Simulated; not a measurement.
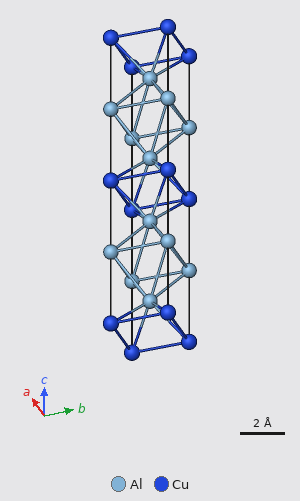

Phonons of crystalline Al3Cu, space group P4/mmm (No. 123), at the zone centre of a doubled cell. The picture is a ball-and-stick view of the cell of the calculation, seen from a free direction.

These are results of an electronic-structure code, DFT PBEsol, scalar-relativistic, plane waves, PAW, not measurements.

Input
```yaml
crystal:
  lattice:
    - [2.7796830131, 0.0, 0.0]
    - [0.0, 2.7796830131, 0.0]
    - [0.0, 0.0, 15.2059141556]
  atoms:
    - { symbol: Al, position: [0.0, 0.0, 0.25] }
    - { symbol: Al, position: [0.0, 0.0, 0.75] }
    - { symbol: Al, position: [0.5, 0.5, 0.1103442137] }
    - { symbol: Al, position: [0.5, 0.5, 0.6103442137] }
    - { symbol: Al, position: [0.5, 0.5, 0.3896557863] }
    - { symbol: Al, position: [0.5, 0.5, 0.8896557863] }
    - { symbol: Cu, position: [0.0, 0.0, 0.0] }
    - { symbol: Cu, position: [0.0, 0.0, 0.5] }
basis:
  ecutwfc: 420
kpoints:
  mp_grid: { grid: [18, 18, 4] }
hamiltonian:
  xc: pbesol
scf:
  occupations: { method: gaussian, width: 0.15 }
output:
  eigenvalues: true
phonons:
  method: fd
  supercell: [1, 1, 1]
  amplitude: 0.02
  eigenvectors: true
  dielectric: false
```

Command:
```bash
dft run input.yaml --threads 2 --pin off --max-ram 5120MiB --backend cpu --events-out ev --progress --plain --runs-dir out
```

**Give the spectrum at this point.**

The calculation's cell holds 8 atoms, so there are 21 modes besides the translations, in 14 levels. No level is unstable.

```json
{"level": "1", "degeneracy": "2", "frequency (cm⁻¹)": "56", "origin": "zone boundary"}
{"level": "2", "degeneracy": "2", "frequency (cm⁻¹)": "73", "origin": "zone boundary"}
{"level": "3", "degeneracy": "2", "frequency (cm⁻¹)": "93", "origin": "zone centre"}
{"level": "4", "degeneracy": "1", "frequency (cm⁻¹)": "113", "origin": "zone boundary"}
{"level": "5", "degeneracy": "1", "frequency (cm⁻¹)": "160", "origin": "zone boundary"}
{"level": "6", "degeneracy": "2", "frequency (cm⁻¹)": "169", "origin": "zone centre"}
{"level": "7", "degeneracy": "2", "frequency (cm⁻¹)": "186", "origin": "zone boundary"}
{"level": "8", "degeneracy": "2", "frequency (cm⁻¹)": "196", "origin": "zone boundary"}
{"level": "9", "degeneracy": "1", "frequency (cm⁻¹)": "197", "origin": "zone centre"}
{"level": "10", "degeneracy": "2", "frequency (cm⁻¹)": "206", "origin": "zone centre"}
{"level": "11", "degeneracy": "1", "frequency (cm⁻¹)": "259", "origin": "zone centre"}
{"level": "12", "degeneracy": "1", "frequency (cm⁻¹)": "267", "origin": "zone boundary"}
{"level": "13", "degeneracy": "1", "frequency (cm⁻¹)": "291", "origin": "zone centre"}
{"level": "14", "degeneracy": "1", "frequency (cm⁻¹)": "303", "origin": "zone boundary"}
```

The displacement patterns (one member of each degenerate set), 6 of the levels:

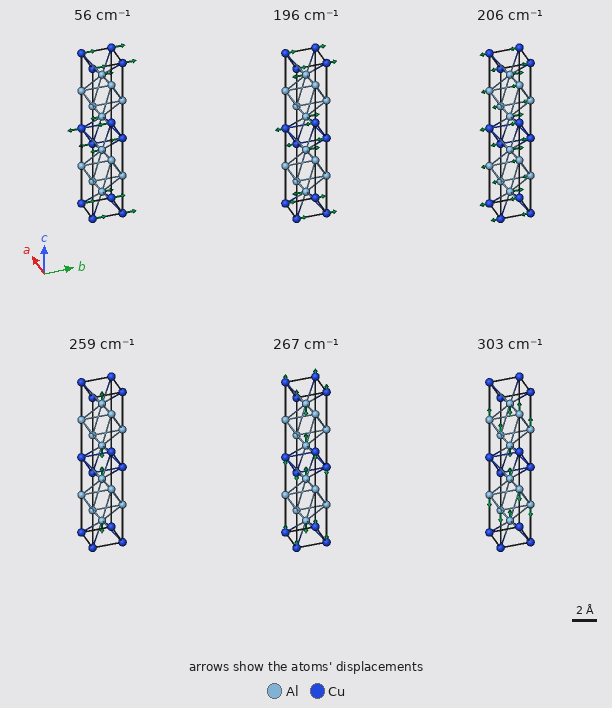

Cost: the PBEsol phonon run behind this took 12 min of wall time on 2 threads of AMD EPYC (Zen 3), with a peak memory of 1.5 GiB. The host was shared, and the program was a development build.
